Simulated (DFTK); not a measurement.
System: NaI (space group Fm-3m).

Method: plane-wave DFT, no spin polarisation; energies at scaled volumes of the given cell, shape and fractions fixed, counted from the fit's minimum, third-order Birch-Murnaghan fit (DFTK 0.8.2). All runs: no spin polarisation.

- k mesh: 7×7×7
- occupations: Fermi–Dirac
- smearing width: 0.05 eV
- wave cutoff: 1197 eV

Settings that differ: PBEsol: potentials dojo.nc.sr.pbesol.v0_4_1.standard; PBE: potentials dojo.nc.sr.pbe.v0_4_1.standard.

Predict the pressure against volume, with one curve for each functional. The cases: PBEsol; PBE.

The fitted equilibrium volumes, smallest first, are PBEsol 32.806, PBE 34.786 Å³/atom. The fitted bulk moduli, smallest first, are PBE 15.2, PBEsol 17.3 GPa. For PBEsol, the pressure falls from 0.54 GPa at volume 31.86 Å³/atom to −1.26 GPa at 35.93 Å³/atom, and changes sign near 32.81 Å³/atom. For PBE, the pressure falls from 1.65 GPa at volume 31.86 Å³/atom to −0.45 GPa at 35.93 Å³/atom, and changes sign near 34.79 Å³/atom.

PBEsol:
```
volume (Å³/atom)  pressure (GPa)
           31.86            0.54
           32.54            0.14
           33.22           -0.22
           33.90           -0.53
           34.58           -0.80
           35.25           -1.04
           35.93           -1.26
```

PBE:
```
volume (Å³/atom)  pressure (GPa)
           31.86            1.65
           32.54            1.19
           33.22            0.78
           33.90            0.42
           34.58            0.09
           35.25           -0.20
           35.93           -0.45
```

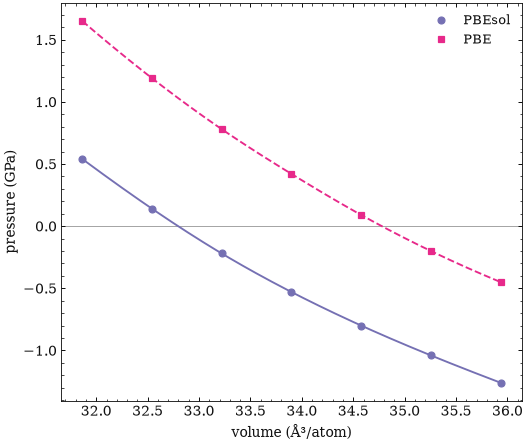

Wall times with 2 atoms in the input: PBEsol equation of state, 11 min on one thread of Intel Xeon 6975P-C (Granite Rapids); PBE equation of state, 15 min on one thread of Intel Xeon Platinum 8488C (Sapphire Rapids). Launch command: `julia --threads=1 run.jl`. This isn't a like-for-like benchmark. The hosts were shared with other jobs.
